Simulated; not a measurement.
LiNbO3: single-point calculation (part 1 of 2)

- system: LiNbO3 (slab, 30 atoms in the cell)
- method: DFT, PBEsol, plane waves, PAW, no spin polarisation

The structure derives from an entry of the Crystallography Open Database. Figures and captions count atoms from 1; the log counts them from 0 in places.

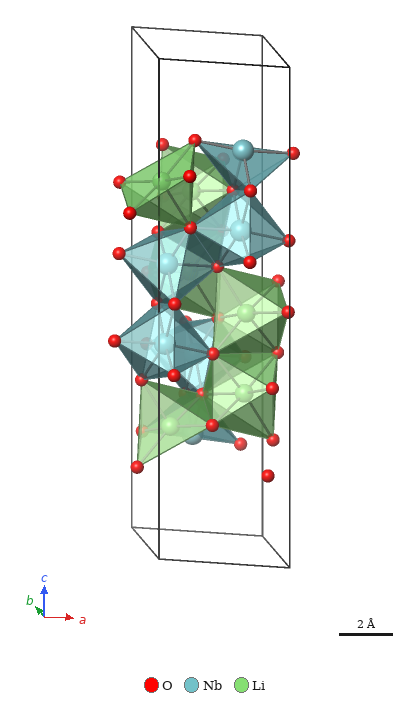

*The structure as given in the input (polyhedral view of the cell of the calculation, with the vacuum cut short, seen slightly off an axis; polyhedra are completed across the faces of the cell). An atom can appear more than once, as a periodic image.*

## Summary

| quantity | value |
| --- | --- |
| outcome | converged |
| electrons treated | 204 |
| free energy | −38307.7490 eV |
| Fermi energy | 1.859 eV |
| gap on the k-point mesh | 1.45 eV |
| largest force (length of the vector) | 4.367 eV/Å |
| hardware | 4 threads of Intel Xeon (Sapphire Rapids), 32 GiB of memory available, shared host |
| wall time | 75 s (CPU time 4.9 min) |
| peak memory | 2.8 GiB |

## Remarks

Settings noted for this run: scf.mixing.algorithm set to broyden; scf.mixing.beta set to 0.05.

## Input
```yaml
crystal:
  lattice:
    - [5.1951977187, 0.0, 0.0]
    - [-2.5975988593, 4.9596543337, 0.0]
    - [0.0, 0.0, 27.4958132697]
  atoms:
    - { symbol: O, position: [0.8371933402, 0.0197662174, 0.2727688003] }
    - { symbol: Nb, position: [0.4402563294, 0.8805126588, 0.2885776329] }
    - { symbol: O, position: [0.997831763, 0.5998454551, 0.2996839626] }
    - { symbol: Li, position: [0.1509798552, 0.3019597104, 0.3216839127] }
    - { symbol: O, position: [0.4347703041, 0.1283430003, 0.334504927] }
    - { symbol: O, position: [0.4766944226, 0.694586453, 0.3535531424] }
    - { symbol: Li, position: [0.7604848714, 0.5209697429, 0.3663741566] }
    - { symbol: O, position: [0.9136329636, 0.2230839981, 0.3883741067] }
    - { symbol: Nb, position: [0.4712083972, 0.9424167945, 0.3994804364] }
    - { symbol: O, position: [0.0742713864, 0.8031632358, 0.415289269] }
    - { symbol: O, position: [0.4743482491, 0.2940760352, 0.4287397657] }
    - { symbol: Nb, position: [0.0774112383, 0.1548224765, 0.4445485982] }
    - { symbol: O, position: [0.6349866719, 0.8741552729, 0.4556549279] }
    - { symbol: Li, position: [0.7881347641, 0.5762695281, 0.477654878] }
    - { symbol: O, position: [0.0719252129, 0.402652818, 0.4904758923] }
    - { symbol: O, position: [0.1138493314, 0.9688962707, 0.5095241077] }
    - { symbol: Li, position: [0.3976397803, 0.7952795606, 0.522345122] }
    - { symbol: O, position: [0.5507878725, 0.4973938159, 0.5443450721] }
    - { symbol: Nb, position: [0.1083633061, 0.2167266122, 0.5554514018] }
    - { symbol: O, position: [0.7114262953, 0.0774730536, 0.5712602343] }
    - { symbol: O, position: [0.111503158, 0.5683858529, 0.584710731] }
    - { symbol: Nb, position: [0.7145661471, 0.4291322943, 0.6005195636] }
    - { symbol: O, position: [0.2721415807, 0.1484650906, 0.6116258933] }
    - { symbol: Li, position: [0.4252896729, 0.8505793459, 0.6336258434] }
    - { symbol: O, position: [0.7090801218, 0.6769626358, 0.6464468576] }
    - { symbol: O, position: [0.7510042403, 0.2432060885, 0.665495073] }
    - { symbol: Li, position: [0.0347946892, 0.0695893784, 0.6783160873] }
    - { symbol: O, position: [0.1879427814, 0.7717036336, 0.7003160374] }
    - { symbol: Nb, position: [0.745518215, 0.49103643, 0.7114223671] }
    - { symbol: O, position: [0.3485812042, 0.3517828713, 0.7272311997] }
basis:
  ecutwfc: 420
kpoints:
  mp_grid: { grid: [6, 6, 1] }
hamiltonian:
  xc: pbesol
scf:
  occupations: { method: gaussian, width: 0.05 }
  mixing: { algorithm: broyden, beta: 0.05 }
output:
  forces: true
  eigenvalues: true
  stress: true
efield:
  axis: 3
  dipole_correction: true
  ramp_width: 0.04
```

Launch command:
```bash
dft run input.yaml --threads 4 --pin off --max-ram 10240MiB --backend cpu --events-out ev --progress --plain --runs-dir out
```

## Log
```
Engine: dft, x86_64-unknown-linux-gnu
Pseudopotentials: kind: paw
Pseudopotential: O, paw, valence charge 6, recommended cutoff 420 eV (normal), O.paw
Pseudopotential: Nb, paw, valence charge 13, recommended cutoff 420 eV (normal), Nb.paw
Pseudopotential: Li, paw, valence charge 3, recommended cutoff 420 eV (normal), Li.paw
Functional definition: PBEsol
  exchange = pbesol_x
  correlation = pbesol_c
Crystal: 30 atoms, lattice volume = 708.468 Å³
Basis set: ecut = 420 eV, 13895 PW (Γ), exchange–correlation on 72×80×384 points (8 copies of the dense FFT grid, shifted against one another)
Bands: 132, of which v1, the nominal top of the filled ones, is band 102 counted from 1 (101 counted from 0)
Symmetry: 1 space group operations
k-points: 20 of 36 (time reversal used)
Non-local potential: O, projectors of the file, l = 0: 2, l = 1: 2, l = 2: 1
Non-local potential: Nb, projectors of the file, l = 0: 3, l = 1: 2, l = 2: 2, l = 3: 1
Non-local potential: Li, projectors of the file, l = 0: 3, l = 1: 2, l = 2: 1
PAW form: soft (Blöchl's): semilocal exchange-correlation on the pseudo side does not see the compensation charge
PAW frozen core: O, regenerated for the run's functional, and the local potential with it (the file was generated under x = pbe(κ = 0.804, μ = 0.2195149727645171), c = pbe(β = 0.06672455060314922))
PAW frozen core: Nb, regenerated for the run's functional, and the local potential with it (the file was generated under x = pbe(κ = 0.804, μ = 0.2195149727645171), c = pbe(β = 0.06672455060314922))
PAW one-centre angular grid: O, 110 points (default); XC on 64 Gauss nodes
PAW one-centre angular grid: Nb, 590 points (default); XC on 64 Gauss nodes
PAW one-centre angular grid: Li, 110 points (default); XC on 64 Gauss nodes
Initial density: superposition of atomic densities (neutral atoms: chi_scale 0, normalization atom), corrected by the library's trained network
Initial wavefunctions: pseudopotential atomic-orbital guess
Functional: x = pbesol(κ = 0.804, μ = 0.12345679012345678), c = pbesol(β = 0.046)
SCF iter   1: F=—  HF=-38307.957613 eV  |F-HF|=—  |Δ(HF+E_count)|=         —  Δρ=1.28e-2  dr2=1.08e0  ethr=1.77e-3  p=0.000 e·Å  D=1.60e-11 V/Å  ΔV_dip=-0.00 eV  dr2_dipole=1.95e-9  V_vac-E_F(+/−)=4.11/4.11 eV  ⟨swp⟩=7.2  Hψ=10366  notcnv=0  defer=160
efield: sawtooth ramp at fractional position 0.9800 (placed from the atoms, in the widest stretch of the axis that holds none; the zero of the levels goes with the place), width 0.0400; the density the first Hamiltonian is built on has a dipole p = 0.000 e·Å; the dipole correction subtracts the counter field D = 1.60e-11 V/Å, which shifts the + side's vacuum level by -0.00 eV against the − side's; the planar-averaged density in the ramp window peaks in size at 3.5e-6 e/Å³
preconditioner: auto → Resta (q_TF=auto, 2.217 Å⁻¹)  ε∞=3.6  [insulator: Δε(μ)=1.407 eV  Ē_g=10.396 eV  σ=0.050 eV  W_gap=1.00  n_scr=108 (ndim 8)  ℏωp=16.7 eV  f_vac=0.488  D(μ)=0.00/eV (n_scr^D=0)  ε∞_Penn≈3.6  vacuum switching on, ρ_ref=7.8e-3 e/Å³]
SCF iter   2: F=—  HF=-38307.903664 eV  |F-HF|=—  |Δ(HF+E_count)|=   5.39e-2  Δρ=1.10e-2  dr2=7.72e-1  ethr=5.30e-4  p=0.000 e·Å  D=3.61e-7 V/Å  ΔV_dip=-0.00 eV  dr2_dipole=1.82e-11  V_vac-E_F(+/−)=4.13/4.13 eV  ⟨swp⟩=1.1  Hψ=3041  notcnv=0  defer=160  κ⁻¹=1.0e0(r=1)
SCF iter   3: F=—  HF=-38307.762405 eV  |F-HF|=—  |Δ(HF+E_count)|=   1.41e-1  Δρ=3.37e-3  dr2=8.10e-2  ethr=3.78e-4  p=-0.000 e·Å  D=-3.98e-7 V/Å  ΔV_dip=0.00 eV  dr2_dipole=1.52e-11  V_vac-E_F(+/−)=4.20/4.20 eV  ⟨swp⟩=2.0  Hψ=3298  notcnv=0  defer=160  κ⁻¹=4.0e-4(r=2)
SCF iter   4: F=—  HF=-38307.757561 eV  |F-HF|=—  |Δ(HF+E_count)|=   4.84e-3  Δρ=2.85e-3  dr2=5.61e-2  ethr=3.97e-5  p=-0.000 e·Å  D=-4.65e-7 V/Å  ΔV_dip=0.00 eV  dr2_dipole=1.15e-11  V_vac-E_F(+/−)=4.20/4.20 eV  ⟨swp⟩=1.0  Hψ=2129  notcnv=0  defer=160  κ⁻¹=3.7e-4(r=3)
SCF iter   5: F=—  HF=-38307.750207 eV  |F-HF|=—  |Δ(HF+E_count)|=   7.35e-3  Δρ=1.96e-3  dr2=2.10e-2  ethr=2.75e-5  p=-0.000 e·Å  D=-6.26e-7 V/Å  ΔV_dip=0.00 eV  dr2_dipole=1.94e-11  V_vac-E_F(+/−)=4.22/4.22 eV  ⟨swp⟩=2.2  Hψ=2807  notcnv=0  defer=160  κ⁻¹=4.7e-5(r=4)
SCF iter   6: F=—  HF=-38307.748185 eV  |F-HF|=—  |Δ(HF+E_count)|=   2.02e-3  Δρ=9.36e-4  dr2=4.73e-3  ethr=1.03e-5  p=-0.000 e·Å  D=-5.67e-7 V/Å  ΔV_dip=0.00 eV  dr2_dipole=1.07e-11  V_vac-E_F(+/−)=4.26/4.26 eV  ⟨swp⟩=3.0  Hψ=5098  notcnv=0  defer=501  κ⁻¹=1.3e-5(r=5)
SCF iter   7: F=—  HF=-38307.748016 eV  |F-HF|=—  |Δ(HF+E_count)|=   1.69e-4  Δρ=6.34e-4  dr2=1.92e-3  ethr=2.32e-6  p=-0.000 e·Å  D=-4.89e-7 V/Å  ΔV_dip=0.00 eV  dr2_dipole=8.24e-12  V_vac-E_F(+/−)=4.27/4.27 eV  ⟨swp⟩=2.0  Hψ=2348  notcnv=0  defer=501  κ⁻¹=7.0e-6(r=6)
SCF iter   8: F=—  HF=-38307.748212 eV  |F-HF|=—  |Δ(HF+E_count)|=   1.96e-4  Δρ=3.87e-4  dr2=7.61e-4  ethr=9.40e-7  p=-0.000 e·Å  D=-2.29e-7 V/Å  ΔV_dip=0.00 eV  dr2_dipole=2.12e-12  V_vac-E_F(+/−)=4.27/4.27 eV  ⟨swp⟩=2.0  Hψ=2725  notcnv=0  defer=501  κ⁻¹=5.3e-7(r=7)
SCF iter   9: F=—  HF=-38307.748161 eV  |F-HF|=—  |Δ(HF+E_count)|=   5.09e-5  Δρ=3.14e-4  dr2=5.65e-4  ethr=3.73e-7  p=-0.000 e·Å  D=-1.93e-7 V/Å  ΔV_dip=0.00 eV  dr2_dipole=1.77e-12  V_vac-E_F(+/−)=4.27/4.27 eV  ⟨swp⟩=1.2  Hψ=2146  notcnv=0  defer=501  κ⁻¹=5.3e-7(r=8)
SCF iter  10: F=—  HF=-38307.748254 eV  |F-HF|=—  |Δ(HF+E_count)|=   9.31e-5  Δρ=1.44e-4  dr2=1.14e-4  ethr=2.77e-7  p=0.000 e·Å  D=9.04e-8 V/Å  ΔV_dip=-0.00 eV  dr2_dipole=9.26e-14  V_vac-E_F(+/−)=4.28/4.28 eV  ⟨swp⟩=2.0  Hψ=3290  notcnv=0  defer=501  κ⁻¹=7.3e-8(r=8)
SCF iter  11: F=—  HF=-38307.748253 eV  |F-HF|=—  |Δ(HF+E_count)|=   1.49e-6  Δρ=1.16e-4  dr2=5.34e-5  ethr=5.60e-8  p=0.000 e·Å  D=8.35e-8 V/Å  ΔV_dip=-0.00 eV  dr2_dipole=2.18e-13  V_vac-E_F(+/−)=4.28/4.28 eV  ⟨swp⟩=2.0  Hψ=3215  notcnv=0  defer=501  κ⁻¹=1.8e-6(r=8)
SCF iter  12: F=—  HF=-38307.749031 eV  |F-HF|=—  |Δ(HF+E_count)|=   7.78e-4  Δρ=6.50e-5  dr2=2.53e-5  ethr=2.62e-8  p=0.000 e·Å  D=2.42e-8 V/Å  ΔV_dip=-0.00 eV  dr2_dipole=5.30e-14  V_vac-E_F(+/−)=4.28/4.28 eV  ⟨swp⟩=2.0  Hψ=4058  notcnv=0  defer=501  κ⁻¹=1.1e-6(r=8)
SCF iter  13: F=—  HF=-38307.749034 eV  |F-HF|=—  |Δ(HF+E_count)|=   3.10e-6  Δρ=5.52e-5  dr2=1.64e-5  ethr=1.24e-8  p=0.000 e·Å  D=4.20e-8 V/Å  ΔV_dip=-0.00 eV  dr2_dipole=5.35e-14  V_vac-E_F(+/−)=4.28/4.28 eV  ⟨swp⟩=3.0  Hψ=3776  notcnv=0  defer=501  κ⁻¹=2.2e-6(r=8)
SCF iter  14: F=—  HF=-38307.749034 eV  |F-HF|=—  |Δ(HF+E_count)|=   1.46e-7  Δρ=1.72e-5  dr2=1.67e-6  ethr=8.05e-9  p=0.000 e·Å  D=4.63e-8 V/Å  ΔV_dip=-0.00 eV  dr2_dipole=7.09e-15  V_vac-E_F(+/−)=4.28/4.28 eV  ⟨swp⟩=2.1  Hψ=3562  notcnv=0  defer=501  κ⁻¹=2.3e-6(r=8)
SCF iter  15: F=—  HF=-38307.749034 eV  |F-HF|=—  |Δ(HF+E_count)|=   4.41e-9  Δρ=1.55e-5  dr2=1.07e-6  ethr=8.19e-10  p=0.000 e·Å  D=4.88e-8 V/Å  ΔV_dip=-0.00 eV  dr2_dipole=4.39e-15  V_vac-E_F(+/−)=4.28/4.28 eV  ⟨swp⟩=2.0  Hψ=2358  notcnv=0  defer=501  κ⁻¹=2.0e-6(r=8)
SCF iter  16: F=—  HF=-38307.749035 eV  |F-HF|=—  |Δ(HF+E_count)|=   7.80e-7  Δρ=7.89e-6  dr2=4.14e-7  ethr=5.25e-10  p=0.000 e·Å  D=5.80e-8 V/Å  ΔV_dip=-0.00 eV  dr2_dipole=3.76e-14  V_vac-E_F(+/−)=4.28/4.28 eV  ⟨swp⟩=2.0  Hψ=4058  notcnv=0  defer=501  κ⁻¹=7.7e-7(r=8)
SCF iter  17: F=—  HF=-38307.749035 eV  |F-HF|=—  |Δ(HF+E_count)|=   3.45e-8  Δρ=4.87e-6  dr2=1.67e-7  ethr=2.03e-10  p=0.000 e·Å  D=6.36e-8 V/Å  ΔV_dip=-0.00 eV  dr2_dipole=2.49e-14  V_vac-E_F(+/−)=4.28/4.28 eV  ⟨swp⟩=2.0  Hψ=3298  notcnv=0  defer=501  κ⁻¹=6.8e-6(r=8)
SCF iter  18: F=—  HF=-38307.749035 eV  |F-HF|=—  |Δ(HF+E_count)|=   3.55e-8  Δρ=3.83e-6  dr2=1.13e-7  ethr=4.90e-11  p=0.000 e·Å  D=7.30e-8 V/Å  ΔV_dip=-0.00 eV  dr2_dipole=3.20e-13  V_vac-E_F(+/−)=4.28/4.28 eV  ⟨swp⟩=13.9  Hψ=11461  notcnv=0  κ⁻¹=5.7e-6(r=8)
SCF iter  19: F=-38307.749035 eV  HF=-38307.749035 eV  |F-HF|=3.34e-8  |Δ(HF+E_count)|=   2.89e-8  Δρ=3.55e-6  dr2=7.47e-8  ethr=4.90e-11  p=0.000 e·Å  D=5.55e-8 V/Å  ΔV_dip=-0.00 eV  dr2_dipole=2.23e-13  V_vac-E_F(+/−)=4.28/4.28 eV  ⟨swp⟩=4.2  Hψ=7451  notcnv=0
SCF 1 converged in 19 iterations: F = -38307.749035 eV  dr2 = 7.47e-8
  greatest PAW one-centre occupation: 1.000 electrons in one spin orbital (limit 2), on the Li atom at site 16 (counted from 0), in its partial waves of l = 0
```

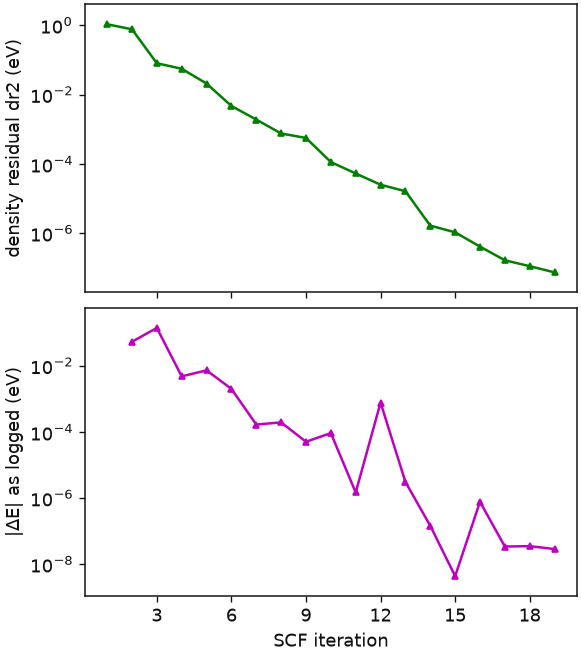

*Convergence of the self-consistent field: density residual dr2 and size of the energy change against the SCF iteration.*

The residual falls at every step.

```
SCF converged after 19 iterations
Stability not checked: this state was not tested for a lower state beside it, because the mixer in use, unlike msr1, does not test its closes by its own steps (another_mixer; see scf.mixing.algorithm and scf.lower_state_search)
Free energy (F): -38307.749035 eV
Harris-Foulkes:  -38307.749035 eV  (|F-HF|=3.34e-8)
Internal energy: -38307.749035 eV  (E = F + TS)
E sigma→0 (E₀):  -38307.749035 eV
Fermi energy:    1.858535 eV
Dipole field:    D = -0.000000 V/Å  (p = -0.000001 e·Å, saw-weighted, corrected)
Work function:   Φ+ = 4.2843 eV   Φ− = 4.2843 eV
Levels:          The Fermi level and band energies are counted from a zero that moves with the ramp; work functions are not
--- Per-component energies (eV) ---
  E_band       = -3089.757308
  E_kinetic    = 5613.805167
  E_local      = -198828.221512  (includes V_loc(G=0)·N_el)
  E_nonlocal   = 1372.725007
  E_hartree    = 96564.118761
  E_xc         = -2412.828078
  E_vxc        = -3027.285050  (∫ρ·V_xc dr)
  E_paw        = -20952.744045  (= ΣΔE_a)
  E_vpaw       = -1349.072619  (= ΣTr[D̂ρ^β])
  E_aug_tail   = 0.043713  (compensation charges beyond the density's cutoff)
  E_efield     = 0.000000  (sawtooth field / dipole correction)
  E_vefield    = 0.000000  (∫n·V_field dr)
  E_ewald      = 80333.584515
  E_core_change = 1.767436  (= ΣΔE_core)
  E_smearing   = -0.000000  (= −TS)
  E_closure    = -0.000000  (closes the sum)
  Σ components = -38307.749035   (vs F -38307.749035, Δ=0.00e0)
```
